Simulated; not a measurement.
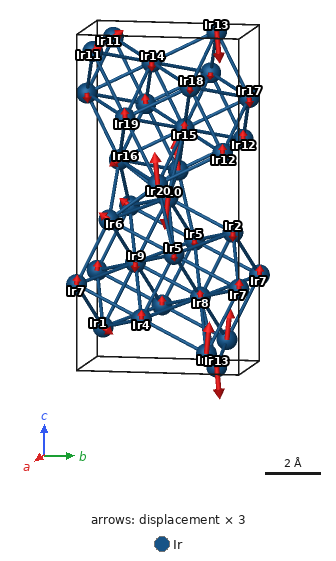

This is a relaxation of an interface cell of composition Ir. The starting structure is drawn; red arrows show the displacements (the part carried along by the change of the cell is left out), magnified 3 times.

A ball-and-stick model of the cell of the calculation (origin shifted), seen slightly off an axis.

Case: symmetric tilt boundary Sigma 5 (3 1 0), mirror between planes, shift [0.5, 0].

Method: DFT PBE, scalar-relativistic, plane waves, PAW. (plane-wave cutoff 420 eV; k-point mesh 10 × 6 × 3; occupations gaussian; smearing width 0.1 eV; no spin polarisation; cell relaxed at fixed a, b, alpha, beta, gamma; force threshold 0.02 eV/Å; at most 60 steps)

What happened in the run?

The energy falls by 12.684 eV per cell of the calculation in 6 accepted moves (7 points after the start). The largest force component goes from 15 to 0.0095 eV/Å. Pressure: 33.63 GPa at the start and −1.76 GPa at the end. The SCF was repeated once at an unchanged geometry on a basis and grid sized afresh for the cell, which shifted the energy by 8.3 meV per cell of the calculation at most. The largest moves relative to the cell, 0.41 Å, are those of Ir3, Ir10, Ir13 and Ir20. Ir10 goes along −c. The drawn cell changes as follows: a unchanged at 3.871 Å, b unchanged at 6.120 Å, c 12.540 → 13.334 Å (+6.3 %); the volume changes by +6.3 %. Some distances before and after: Ir10–Ir15 2.669 → 3.325 Å, Ir10–Ir20 2.080 → 2.524 Å, Ir10–Ir16 2.293 → 2.619 Å, Ir11–Ir17 2.737 → 2.998 Å.

The PBE cell relaxation behind this (20 atoms in its input) took 11 min (wall time) on 4 threads of AMD EPYC 7R43 (Zen 3), with a peak memory of 2.8 GiB. Launch command: `dft run input.yaml --threads 4 --pin off --max-ram 11264MiB --backend cpu --events-out ev --progress --plain --runs-dir out`. The host was shared, so the time is rough. The program was a development build.
